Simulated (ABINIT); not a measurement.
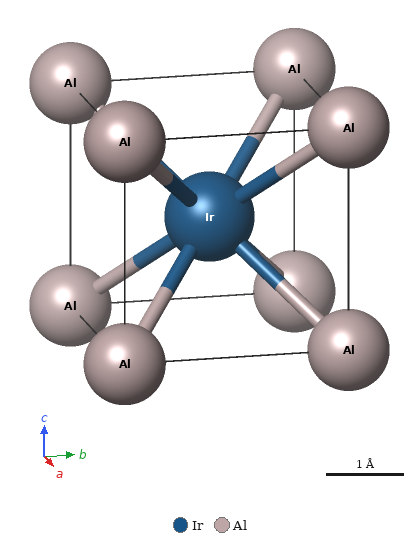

Figure 1. The input geometry (ball-and-stick view of the cell of the calculation, seen slightly off an axis). An atom can appear more than once, as a periodic image.

**Geometry relaxation, with input and output: AlIr (part 1 of 2)**

- system: AlIr (Pm-3m, 2 atoms in the cell)
- method: Kohn-Sham DFT of a periodic cell, PBEsol, JTH PAW PBE v2.0, no spin polarisation (ABINIT 10.8.3)

The structure derives from a Materials Project entry.

### What the program printed
```
.Version 10.8.3 of ABINIT
 Symmetries : space group Pm -3 m (#221); Bravais cP (primitive cubic)
================================================================================
 Values of the parameters that define the memory need of the present run
     intxc =       0    ionmov =       2      iscf =      17    lmnmax =      18
     lnmax =       6     mgfft =      24  mpssoang =       3    mqgrid =    3001
     natom =       2  nloc_mem =       2    nspden =       1   nspinor =       1
    nsppol =       1      nsym =      48    n1xccc =       1    ntypat =       2
    occopt =       3   xclevel =       2
       mpw =         723          nfft =       13824          nkpt =          35
 PAW method is used; the additional fine FFT grid is defined by:
   mgfftf=        32    nfftf =     32768
================================================================================
================================================================================

--------------------------------------------------------------------------------
------------- Echo of variables that govern the present computation ------------
--------------------------------------------------------------------------------
 -outvars: echo values of preprocessed input variables --------
            acell      5.6588885355E+00  5.6588885355E+00  5.6588885355E+00 Bohr
              amu      1.92220000E+02  2.69815390E+01
          chkprim           0
      chksymtnons           0
          dilatmx      1.08000000E+00
             ecut      1.60000000E+01 Hartree
           ecutsm      5.00000000E-01 Hartree
           enunit           2
           ionmov           2
              ixc     -116133
         kptrlatt        9    0    0      0    9    0      0    0    9
          kptrlen      5.09299968E+01
            natom           2
            nband          13
            ngfft          24      24      24
          ngfftdg          32      32      32
             nkpt          35
            nstep         100
             nsym          48
            ntime          60
           ntypat           2
           occopt           3
          optcell           2
        pawecutdg      3.20000000E+01 Hartree
         pawxcdev           0
           prtden           0
        prtebands           0
           prteig           0
            prtwf           0
          spgroup         221
        strtarget     -3.39893100E-04 -3.39893100E-04 -3.39893100E-04
                       0.00000000E+00  0.00000000E+00  0.00000000E+00
           tolmxf      1.00000000E-04
           tolsym      1.00000000E-06
           tolvrs      1.00000000E-09
           tsmear      1.83746611E-03 Hartree
            typat      1  2
           useylm           1
           xangst      1.4972774250E+00  1.4972774250E+00  1.4972774250E+00
                       0.0000000000E+00  0.0000000000E+00  0.0000000000E+00
            xcart      2.8294442678E+00  2.8294442678E+00  2.8294442678E+00
                       0.0000000000E+00  0.0000000000E+00  0.0000000000E+00
             xred      5.0000000000E-01  5.0000000000E-01  5.0000000000E-01
                       0.0000000000E+00  0.0000000000E+00  0.0000000000E+00
            znucl       77.00000   13.00000

================================================================================

 chkinp: Checking input parameters for consistency.

================================================================================
== DATASET  1 ==================================================================

--- !DatasetInfo
iteration_state: {dtset: 1, }
dimensions: {natom: 2, nkpt: 35, mband: 13, nsppol: 1, nspinor: 1, nspden: 1, mpw: 723, }
cutoff_energies: {ecut:  16.0, pawecutdg:  32.0, }
electrons: {nelect:   1.80000000E+01, charge:   0.00000000E+00, occopt:   3.00000000E+00, tsmear:   1.83746611E-03, }
meta: {optdriver: 0, ionmov: 2, optcell: 2, iscf: 17, paral_kgb: 0, }
...

 Real(R)+Recip(G) space primitive vectors, cartesian coordinates (Bohr,Bohr^-1):
 R(1)=  5.6588885  0.0000000  0.0000000  G(1)=  0.1767131  0.0000000  0.0000000
 R(2)=  0.0000000  5.6588885  0.0000000  G(2)=  0.0000000  0.1767131  0.0000000
 R(3)=  0.0000000  0.0000000  5.6588885  G(3)=  0.0000000  0.0000000  0.1767131
 Unit cell volume ucvol=  1.8121470E+02 bohr^3
 Angles (23,13,12)=  9.00000000E+01  9.00000000E+01  9.00000000E+01 degrees

 Coarse grid specifications (used for wave-functions):

 getcut: wavevector=  0.0000  0.0000  0.0000  ngfft=  24  24  24
         ecut(hartree)=     18.662   => boxcut(ratio)=   2.18088

 Fine grid specifications (used for densities):

 getcut: wavevector=  0.0000  0.0000  0.0000  ngfft=  32  32  32
         ecut(hartree)=     37.325   => boxcut(ratio)=   2.05615

--- Pseudopotential description ------------------------------------------------
- pspini: atom type   1  psp file is ./Ir.GGA_PBE-JTH.xml
 Pseudopotential format is: paw10
 basis_size (lnmax)=  6 (lmn_size= 18), orbitals=   0   0   1   1   2   2
 Spheres core radius: rc_sph= 2.51065676
 Shapefunction is SIN type: shapef(r)=[sin(pi*r/rshp)/(pi*r/rshp)]**2
 Radius for shape functions =  2.20407242
 Compensation charge density is not taken into account in XC energy/potential

- pspini: atom type   2  psp file is ./Al.GGA_PBE-JTH.xml
 Pseudopotential format is: paw10
 basis_size (lnmax)=  4 (lmn_size=  8), orbitals=   0   0   1   1
 Spheres core radius: rc_sph= 1.90363307
 Shapefunction is SIN type: shapef(r)=[sin(pi*r/rshp)/(pi*r/rshp)]**2
 Radius for shape functions =  1.60786206
 Compensation charge density is not taken into account in XC energy/potential

   5.65293540E+02                                ecore*ucvol(ha*bohr**3)
--------------------------------------------------------------------------------

================================================================================

=== [ionmov= 2] Broyden-Fletcher-Goldfarb-Shanno method (forces)
================================================================================

--- Iteration: ( 1/60) Internal Cycle: (1/1)
--------------------------------------------------------------------------------

---SELF-CONSISTENT-FIELD CONVERGENCE--------------------------------------------

--- !BeginCycle
iteration_state: {dtset: 1, itime: 1, icycle: 1, }
solver: {iscf: 17, nstep: 100, nline: 4, wfoptalg: 10, }
tolerances: {tolvrs: 1.00E-09, }
...

     iter   Etot(hartree)      deltaE(h)  residm     nres2
 ETOT  1  -78.499428524172    -7.850E+01 1.462E+01 6.043E+00
 ETOT  2  -79.293747334964    -7.943E-01 1.598E-01 8.343E-01
 ETOT  3  -79.291131392480     2.616E-03 5.586E-02 1.578E-01
 ETOT  4  -79.290776442804     3.549E-04 2.550E-02 3.193E-02
 ETOT  5  -79.290655974510     1.205E-04 5.493E-03 8.476E-04
 ETOT  6  -79.290659028404    -3.054E-06 1.600E-03 1.537E-04
 ETOT  7  -79.290658083436     9.450E-07 9.147E-04 1.080E-06
 ETOT  8  -79.290658110646    -2.721E-08 1.981E-04 1.064E-07
 ETOT  9  -79.290658110390     2.554E-10 2.038E-04 4.454E-08
 ETOT 10  -79.290658109953     4.369E-10 3.558E-05 2.064E-10

 At SCF step   10       nres2   =  2.06E-10 < tolvrs=  1.00E-09 =>converged.

 Cartesian components of stress tensor (hartree/bohr^3)
  sigma(1 1)=  2.49029574E-05  sigma(3 2)=  0.00000000E+00
  sigma(2 2)=  2.49029574E-05  sigma(3 1)=  0.00000000E+00
  sigma(3 3)=  2.49029574E-05  sigma(2 1)=  0.00000000E+00

--- !ResultsGS
iteration_state: {dtset: 1, itime: 1, icycle: 1, }
comment   : Summary of ground state results
lattice_vectors:
- [  5.6588885,   0.0000000,   0.0000000, ]
- [  0.0000000,   5.6588885,   0.0000000, ]
- [  0.0000000,   0.0000000,   5.6588885, ]
lattice_lengths: [   5.65889,    5.65889,    5.65889, ]
lattice_angles: [ 90.000,  90.000,  90.000, ] # degrees, (23, 13, 12)
lattice_volume:   1.8121470E+02
convergence: {deltae:  4.369E-10, res2:  2.064E-10, residm:  3.558E-05, diffor: null, }
etotal    :  -7.92906581E+01
entropy   :   0.00000000E+00
fermie    :   5.05358001E-01
cartesian_stress_tensor: # hartree/bohr^3
- [  2.49029574E-05,   0.00000000E+00,   0.00000000E+00, ]
- [  0.00000000E+00,   2.49029574E-05,   0.00000000E+00, ]
- [  0.00000000E+00,   0.00000000E+00,   2.49029574E-05, ]
pressure_GPa:  -7.3267E-01
xred      :
- [  5.0000E-01,   5.0000E-01,   5.0000E-01, Ir]
- [  0.0000E+00,   0.0000E+00,   0.0000E+00, Al]
cartesian_forces: # hartree/bohr
- [ -0.00000000E+00,  -0.00000000E+00,  -0.00000000E+00, ]
- [ -0.00000000E+00,  -0.00000000E+00,  -0.00000000E+00, ]
force_length_stats: {min:   0.00000000E+00, max:   0.00000000E+00, mean:   0.00000000E+00, }
...

 Integrated electronic density in atomic spheres:
 ------------------------------------------------
 Atom  Sphere_radius  Integrated_density
    1        2.51066         13.68687783
    2        1.90363          0.79850995

---OUTPUT-----------------------------------------------------------------------

 Cartesian coordinates (xcart) [bohr]
  2.82944426775443E+00  2.82944426775443E+00  2.82944426775443E+00
  0.00000000000000E+00  0.00000000000000E+00  0.00000000000000E+00
 Reduced coordinates (xred)
  5.00000000000000E-01  5.00000000000000E-01  5.00000000000000E-01
  0.00000000000000E+00  0.00000000000000E+00  0.00000000000000E+00
 Cartesian forces (fcart) [Ha/bohr]; max,rms= 0.00000E+00 0.00000E+00 (free atoms)
 -0.00000000000000E+00 -0.00000000000000E+00 -0.00000000000000E+00
 -0.00000000000000E+00 -0.00000000000000E+00 -0.00000000000000E+00
 Gradient of E wrt nuclear positions in reduced coordinates (gred)
  0.00000000000000E+00  0.00000000000000E+00  0.00000000000000E+00
  0.00000000000000E+00  0.00000000000000E+00  0.00000000000000E+00
 Scale of Primitive Cell (acell) [bohr]
  5.65888853550886E+00  5.65888853550886E+00  5.65888853550886E+00
 Real space primitive translations (rprimd) [bohr]
  5.65888853550886E+00  0.00000000000000E+00  0.00000000000000E+00
  0.00000000000000E+00  5.65888853550886E+00  0.00000000000000E+00
  0.00000000000000E+00  0.00000000000000E+00  5.65888853550886E+00
 Unitary Cell Volume (ucvol) [Bohr^3]=  1.81214697679369E+02
 Angles (23,13,12)= [degrees]
  9.00000000000000E+01  9.00000000000000E+01  9.00000000000000E+01
 Lengths [Bohr]
  5.65888853550886E+00  5.65888853550886E+00  5.65888853550886E+00
 Stress tensor in cartesian coordinates (strten) [Ha/bohr^3]
  2.49029574142939E-05  0.00000000000000E+00  0.00000000000000E+00
  0.00000000000000E+00  2.49029574142835E-05  0.00000000000000E+00
  0.00000000000000E+00  0.00000000000000E+00  2.49029574142905E-05
 Total energy (etotal) [Ha]= -7.92906581099532E+01

--- Iteration: ( 2/60) Internal Cycle: (1/1)
--------------------------------------------------------------------------------

---SELF-CONSISTENT-FIELD CONVERGENCE--------------------------------------------

--- !BeginCycle
iteration_state: {dtset: 1, itime: 2, icycle: 1, }
solver: {iscf: 17, nstep: 100, nline: 4, wfoptalg: 10, }
tolerances: {tolvrs: 1.00E-09, }
...

     iter   Etot(hartree)      deltaE(h)  residm     nres2
 ETOT  1  -79.303933845988    -7.930E+01 2.404E+00 3.028E+00
 ETOT  2  -79.295634847946     8.299E-03 2.664E-03 1.252E+00
 ETOT  3  -79.289781427387     5.853E-03 1.465E-03 1.284E-02
 ETOT  4  -79.289962226614    -1.808E-04 3.673E-04 3.968E-03
 ETOT  5  -79.289951181685     1.104E-05 2.768E-05 2.324E-04
 ETOT  6  -79.289950837440     3.442E-07 2.041E-06 2.686E-06
 ETOT  7  -79.289950850867    -1.343E-08 1.092E-06 6.947E-07
 ETOT  8  -79.289950848815     2.052E-09 1.750E-07 9.559E-09
 ETOT  9  -79.289950848935    -1.207E-10 1.257E-07 1.061E-09
 ETOT 10  -79.289950848931     4.832E-12 2.245E-08 1.009E-11

 At SCF step   10       nres2   =  1.01E-11 < tolvrs=  1.00E-09 =>converged.

 Cartesian components of stress tensor (hartree/bohr^3)
  sigma(1 1)= -2.73289239E-04  sigma(3 2)=  0.00000000E+00
  sigma(2 2)= -2.73289239E-04  sigma(3 1)=  0.00000000E+00
  sigma(3 3)= -2.73289239E-04  sigma(2 1)=  0.00000000E+00

--- !ResultsGS
iteration_state: {dtset: 1, itime: 2, icycle: 1, }
comment   : Summary of ground state results
lattice_vectors:
- [  5.5969583,   0.0000000,   0.0000000, ]
- [  0.0000000,   5.5969583,   0.0000000, ]
- [  0.0000000,   0.0000000,   5.5969583, ]
lattice_lengths: [   5.59696,    5.59696,    5.59696, ]
lattice_angles: [ 90.000,  90.000,  90.000, ] # degrees, (23, 13, 12)
lattice_volume:   1.7532999E+02
convergence: {deltae:  4.832E-12, res2:  1.009E-11, residm:  2.245E-08, diffor: null, }
etotal    :  -7.92899508E+01
entropy   :   0.00000000E+00
fermie    :   5.28047639E-01
cartesian_stress_tensor: # hartree/bohr^3
- [ -2.73289239E-04,   0.00000000E+00,   0.00000000E+00, ]
- [  0.00000000E+00,  -2.73289239E-04,   0.00000000E+00, ]
- [  0.00000000E+00,   0.00000000E+00,  -2.73289239E-04, ]
pressure_GPa:   8.0404E+00
xred      :
- [  5.0000E-01,   5.0000E-01,   5.0000E-01, Ir]
- [  0.0000E+00,   0.0000E+00,   0.0000E+00, Al]
cartesian_forces: # hartree/bohr
- [ -0.00000000E+00,  -0.00000000E+00,  -0.00000000E+00, ]
- [ -0.00000000E+00,  -0.00000000E+00,  -0.00000000E+00, ]
force_length_stats: {min:   0.00000000E+00, max:   0.00000000E+00, mean:   0.00000000E+00, }
...

 Integrated electronic density in atomic spheres:
 ------------------------------------------------
 Atom  Sphere_radius  Integrated_density
    1        2.51066         13.79734148
    2        1.90363          0.84588313

---OUTPUT-----------------------------------------------------------------------

 Cartesian coordinates (xcart) [bohr]
  2.79847916434792E+00  2.79847916434792E+00  2.79847916434792E+00
  0.00000000000000E+00  0.00000000000000E+00  0.00000000000000E+00
 Reduced coordinates (xred)
  5.00000000000000E-01  5.00000000000000E-01  5.00000000000000E-01
  0.00000000000000E+00  0.00000000000000E+00  0.00000000000000E+00
 Cartesian forces (fcart) [Ha/bohr]; max,rms= 0.00000E+00 0.00000E+00 (free atoms)
 -0.00000000000000E+00 -0.00000000000000E+00 -0.00000000000000E+00
 -0.00000000000000E+00 -0.00000000000000E+00 -0.00000000000000E+00
 Gradient of E wrt nuclear positions in reduced coordinates (gred)
  0.00000000000000E+00  0.00000000000000E+00  0.00000000000000E+00
  0.00000000000000E+00  0.00000000000000E+00  0.00000000000000E+00
 Scale of Primitive Cell (acell) [bohr]
  5.59695832869585E+00  5.59695832869585E+00  5.59695832869585E+00
 Real space primitive translations (rprimd) [bohr]
  5.59695832869585E+00  0.00000000000000E+00  0.00000000000000E+00
  0.00000000000000E+00  5.59695832869585E+00  0.00000000000000E+00
  0.00000000000000E+00  0.00000000000000E+00  5.59695832869585E+00
 Unitary Cell Volume (ucvol) [Bohr^3]=  1.75329994965205E+02
 Angles (23,13,12)= [degrees]
  9.00000000000000E+01  9.00000000000000E+01  9.00000000000000E+01
 Lengths [Bohr]
  5.59695832869585E+00  5.59695832869585E+00  5.59695832869585E+00
 Stress tensor in cartesian coordinates (strten) [Ha/bohr^3]
 -2.73289238970447E-04  0.00000000000000E+00  0.00000000000000E+00
  0.00000000000000E+00 -2.73289238970447E-04  0.00000000000000E+00
  0.00000000000000E+00  0.00000000000000E+00 -2.73289238970447E-04
 Total energy (etotal) [Ha]= -7.92899508489306E+01

 Difference of energy with previous step (new-old):
           Absolute (Ha)= 7.07261E-04
           Relative     = 8.91989E-06

--- Iteration: ( 3/60) Internal Cycle: (1/1)
--------------------------------------------------------------------------------

---SELF-CONSISTENT-FIELD CONVERGENCE--------------------------------------------
```

Launch command: `abinit run.abi > log 2>&1`.
